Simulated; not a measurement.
Input file:

```
crystal:
  lattice:
    - [-4.4031742015, -4.4031742015, 4.4031742015]
    - [4.4031742015, -4.4031742015, -4.4031742015]
    - [4.4031742015, 4.4031742015, 4.4031742015]
  atoms:
    - { symbol: Al, position: [0.25, 0.0, 0.75] }
    - { symbol: Al, position: [0.0, 0.0, 0.0] }
    - { symbol: Al, position: [0.5, 0.75, 0.75] }
    - { symbol: Al, position: [0.25, 0.75, 0.0] }
    - { symbol: Al, position: [0.0, 0.75, 0.25] }
    - { symbol: Al, position: [0.75, 0.0, 0.25] }
    - { symbol: Al, position: [0.5, 0.0, 0.5] }
    - { symbol: Al, position: [0.0, 0.25, 0.75] }
    - { symbol: Al, position: [0.75, 0.5, 0.75] }
    - { symbol: Al, position: [0.5, 0.5, 0.0] }
    - { symbol: Al, position: [0.25, 0.5, 0.25] }
    - { symbol: Al, position: [0.0, 0.5, 0.5] }
    - { symbol: Al, position: [0.75, 0.75, 0.5] }
    - { symbol: Al, position: [0.75, 0.25, 0.0] }
    - { symbol: Al, position: [0.5, 0.25, 0.25] }
    - { symbol: Al, position: [0.25, 0.25, 0.5] }
    - { symbol: Bi, position: [0.0, 0.75, 1.0] }
    - { symbol: "N", position: [0.5, 0.5, 0.75] }
    - { symbol: "N", position: [0.25, 0.5, 0.0] }
    - { symbol: "N", position: [0.0, 0.5, 0.25] }
    - { symbol: "N", position: [0.75, 0.75, 0.25] }
    - { symbol: "N", position: [0.5, 0.75, 0.5] }
    - { symbol: "N", position: [0.0, 0.0, 0.75] }
    - { symbol: "N", position: [0.75, 0.25, 0.75] }
    - { symbol: "N", position: [0.5, 0.25, 0.0] }
    - { symbol: "N", position: [0.25, 0.25, 0.25] }
    - { symbol: "N", position: [0.0, 0.25, 0.5] }
    - { symbol: "N", position: [0.75, 0.5, 0.5] }
    - { symbol: "N", position: [0.75, 0.0, 0.0] }
    - { symbol: "N", position: [0.5, 0.0, 0.25] }
    - { symbol: "N", position: [0.25, 0.0, 0.5] }
basis:
  ecutwfc: 420
  xc_grid: 2
kpoints:
  mp_grid: { grid: [2, 2, 2], shift: [0.5, 0.5, 0.5] }
hamiltonian:
  xc: pbe
scf:
  occupations: { method: gaussian, width: 0.02 }
output:
  forces: true
  stress: false
  eigenvalues: true
  write_density: true
  write_potential: true
  elf: true
  volumetric_format: npy
relax:
  adjacent_minimum: "off"
  f_tol: 0.02
  max_steps: 60
```

Command:

```sh
dft run input.yaml --threads 4 --pin off --max-ram 8192MiB --backend cpu --events-out ev --progress --plain --runs-dir out
```

The fields are those of the relaxed geometry.

Computed without spin polarisation.

Computed with DFT PBE, scalar-relativistic, plane waves, PAW.

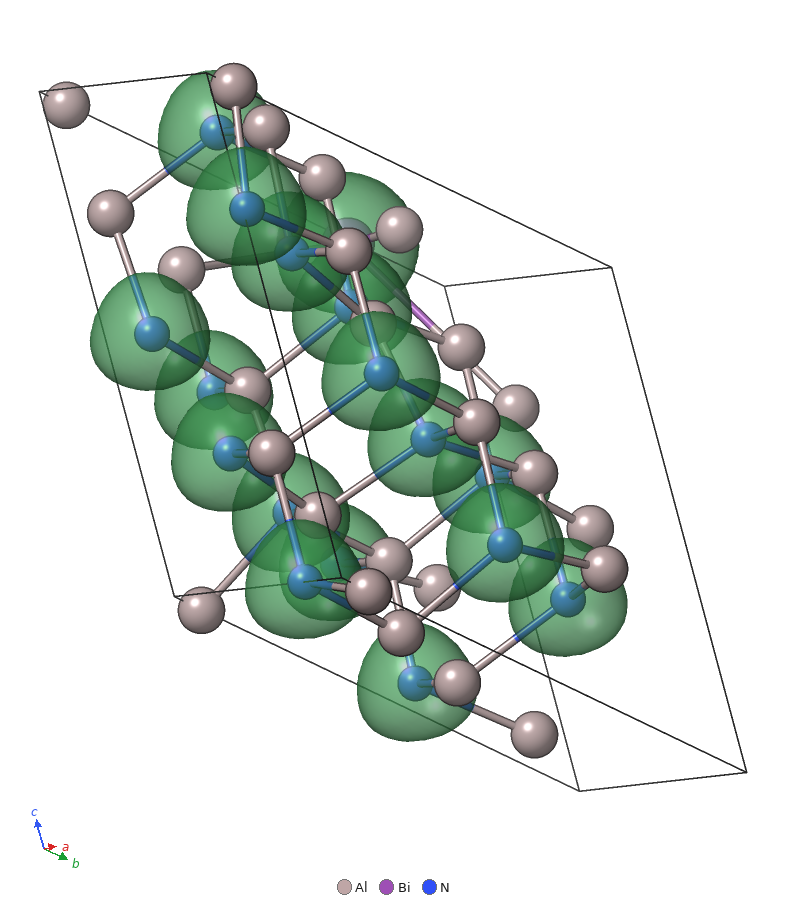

Al16BiN14 (cell with a defect). Isosurface of the valence charge density (pseudo) at 0.8 e/Å³ (green), seen at an oblique angle. Sticks mark near contacts.

Core electrons are frozen (PAW), and the valence fields are smoothed inside the atomic spheres.

Which contacts does the surface bridge?

Answer. At this value the density breaks into separate islands; it holds about 50 % of the electrons treated as valence (semicore included). It bridges none of the near contacts. It is pinched off along the shortest Al–N (1.85 Å), Al–Bi (2.42 Å), Al–N (1.89 Å) and Al–Bi (2.48 Å) contacts. On the grid the lowest density along these lines, outside the cores, is 0.6 e/Å³ (Al–N, 1.85 Å), 0.41 e/Å³ (Al–Bi, 2.42 Å), 0.56 e/Å³ (Al–N, 1.89 Å) and 0.38 e/Å³ (Al–Bi, 2.48 Å).

Time and hardware: a run of the PBE relaxation behind this (31 atoms in its input) needed 31 s on 4 threads of Arm Neoverse V2, with a peak memory of 0.84 GiB. The host was shared with other jobs. The program was a development build.
